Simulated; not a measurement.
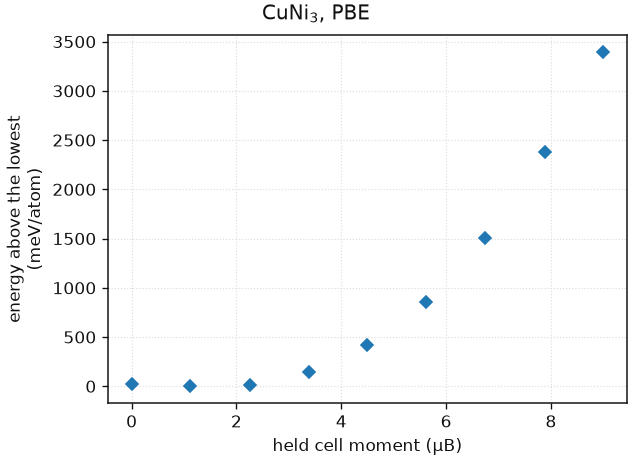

The plot gives the computed energy above the lowest against held cell moment for CuNi₃, space group I4/mmm (No. 139).

Structure:
```cif
data_structure
_symmetry_space_group_name_H-M 'P 1'
_symmetry_Int_Tables_number 1
_cell_length_a 4.2666
_cell_length_b 4.2666
_cell_length_c 4.2666
_cell_angle_alpha 131.387
_cell_angle_beta 131.387
_cell_angle_gamma 71.199
_cell_volume 42.80
loop_
_atom_site_label
_atom_site_type_symbol
_atom_site_fract_x
_atom_site_fract_y
_atom_site_fract_z
_atom_site_occupancy
Cu1 Cu 0.00000 0.00000 0.00000 1
Ni1 Ni 0.75000 0.25000 0.50000 1
Ni2 Ni 0.25000 0.75000 0.50000 1
Ni3 Ni 0.50000 0.50000 0.00000 1
```

Computed with an electronic-structure code: fixed-spin-moment curve at fixed atoms: the total collinear moment of the cell is held, energies count from the lowest point of the curve, pressure is positive in compression; plane-wave DFT of a periodic cell. Level: PBE, collinear spin.

```tsv
setting	value
cell charge	0 e
exact exchange fraction	0
potentials	PAW default
wave cutoff	420 eV
k mesh	16x16x16
occupation rule	Gaussian
occupation width	0.1 eV
```

From this curve and the settings, what does the calculation give for the pressure and largest site moment at the same points?

The pressure rises from 7.0 GPa at held cell moment 0.00 μB to 57.5 GPa at 9.00 μB. The largest site moment rises from 0.000 μB at held cell moment 0.00 μB to 2.196 μB at 9.00 μB.

```csv
held cell moment (μB),pressure (GPa),largest site moment (μB)
0.00,7.0,0.000
1.12,7.3,0.420
2.25,8.8,0.782
3.38,12.0,1.058
4.50,16.4,1.302
5.62,22.3,1.528
6.75,30.6,1.748
7.88,43.9,1.977
9.00,57.5,2.196
```

Keep in mind: one run started without moments.

Timing: 9 timed runs behind this (PBE single point; inputs of 4 atoms) took 47 s to 2.3 min of wall time each (median 1.8 min), on one thread of Arm Neoverse V2. Launch command: `dft run input.yaml --threads 1 --pin off --max-ram 2560MiB --backend cpu --events-out ev --progress --plain --runs-dir out`. The hosts were shared, and the program was a development build.
